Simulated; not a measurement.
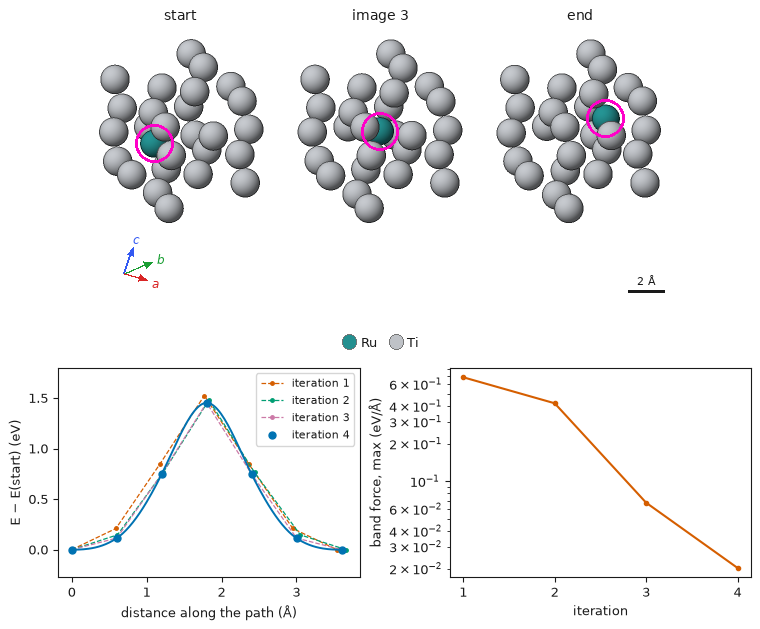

NEB run on a defect cell of composition Ti16Ru (17 atoms in the cell). Images are numbered from 0 (start) to 6 (end). The plot follows the band through its iterations. A spheres-only model of the atoms within 4.8 Å of the middle of the path, seen from a free direction. The moving atom is ringed, with any periodic copies.

These are results of DFT PBE, scalar-relativistic, plane waves, PAW, not measurements.

The input:
```yaml
crystal:
  lattice:
    - [-2.2897681512, 3.9659947755, -5.6643452928]
    - [4.5795363024, 0.0, -5.6643452928]
    - [-2.2897681512, -3.9659947755, -5.6643452928]
  atoms:
    - { symbol: Ru, position: [0.1445179008, 0.1445179008, 0.1445179008] }
    - { symbol: Ti, position: [-0.0040091482, -0.0040091482, -0.0040091482] }
    - { symbol: Ti, position: [0.8340045832, 0.8340045832, 0.8340045832] }
    - { symbol: Ti, position: [0.6669300383, 0.6669300383, 0.6669300383] }
    - { symbol: Ti, position: [0.5029224886, 0.5029224886, 0.5029224886] }
    - { symbol: Ti, position: [0.0844704411, 0.7608711325, 0.4160291279] }
    - { symbol: Ti, position: [0.9153418366, 0.5837786467, 0.2506592172] }
    - { symbol: Ti, position: [0.7608711325, 0.4160291279, 0.0844704411] }
    - { symbol: Ti, position: [0.5837786467, 0.2506592172, 0.9153418366] }
    - { symbol: Ti, position: [0.4160291279, 0.0844704411, 0.7608711325] }
    - { symbol: Ti, position: [0.2506592172, 0.9153418366, 0.5837786467] }
    - { symbol: Ti, position: [0.7608711325, 0.0844704411, 0.4160291279] }
    - { symbol: Ti, position: [0.5837786467, 0.9153418366, 0.2506592172] }
    - { symbol: Ti, position: [0.4160291279, 0.7608711325, 0.0844704411] }
    - { symbol: Ti, position: [0.2506592172, 0.5837786467, 0.9153418366] }
    - { symbol: Ti, position: [0.0844704411, 0.4160291279, 0.7608711325] }
    - { symbol: Ti, position: [0.9153418366, 0.2506592172, 0.5837786467] }
basis:
  ecutwfc: 420
  xc_grid: 2
kpoints:
  mp_grid: { grid: [4, 4, 4], shift: [0.5, 0.5, 0.5] }
hamiltonian:
  xc: pbe
scf:
  occupations: { method: gaussian, width: 0.1 }
output:
  forces: true
neb:
  images: 5
  f_tol: 0.05
  max_iterations: 70
  order_check: false
  final_atoms:
    - { symbol: Ru, position: [0.3554827994, 0.3554827994, 0.3554827994] }
    - { symbol: Ti, position: [-0.0029225497, -0.0029225497, -0.0029225497] }
    - { symbol: Ti, position: [0.833069883, 0.833069883, 0.833069883] }
    - { symbol: Ti, position: [0.665995391, 0.665995391, 0.665995391] }
    - { symbol: Ti, position: [0.5040091768, 0.5040091768, 0.5040091768] }
    - { symbol: Ti, position: [0.0839708189, 0.739128882, 0.4155295464] }
    - { symbol: Ti, position: [0.9162211924, 0.5846582123, 0.2493406645] }
    - { symbol: Ti, position: [0.739128882, 0.4155295464, 0.0839708189] }
    - { symbol: Ti, position: [0.5846582123, 0.2493406645, 0.9162211924] }
    - { symbol: Ti, position: [0.4155295464, 0.0839708189, 0.739128882] }
    - { symbol: Ti, position: [0.2493406645, 0.9162211924, 0.5846582123] }
    - { symbol: Ti, position: [0.739128882, 0.0839708189, 0.4155295464] }
    - { symbol: Ti, position: [0.5846582123, 0.9162211924, 0.2493406645] }
    - { symbol: Ti, position: [0.4155295464, 0.739128882, 0.0839708189] }
    - { symbol: Ti, position: [0.2493406645, 0.5846582123, 0.9162211924] }
    - { symbol: Ti, position: [0.0839708189, 0.4155295464, 0.739128882] }
    - { symbol: Ti, position: [0.9162211924, 0.2493406645, 0.5846582123] }
```

Run as
```bash
dft run input.yaml --threads 4 --pin off --max-ram 8192MiB --backend cpu --events-out ev --progress --plain --runs-dir out
```

How did the profile develop, and is the result final?

The run is converged, with reservations. The band converged in 4 iterations. The largest component of the band force went from 0.68 to 0.02 eV/Å. The climbing image converged on the top of the path. Its curvatures weren't checked. The first iteration put the highest image at 1.53 eV. The two ends have the same energy, and the highest point, image 3, lies 1.45 eV above the start.

Limits of the set-up: the periodic images lie only 7.3 Å apart, so the values are limited by the cell's size.

The PBE path search behind this (17 atoms in its input) needed 25 min of wall time on 4 threads of Arm Neoverse V1, with a peak memory of 4.9 GiB. The host was shared, and the program was a development build.
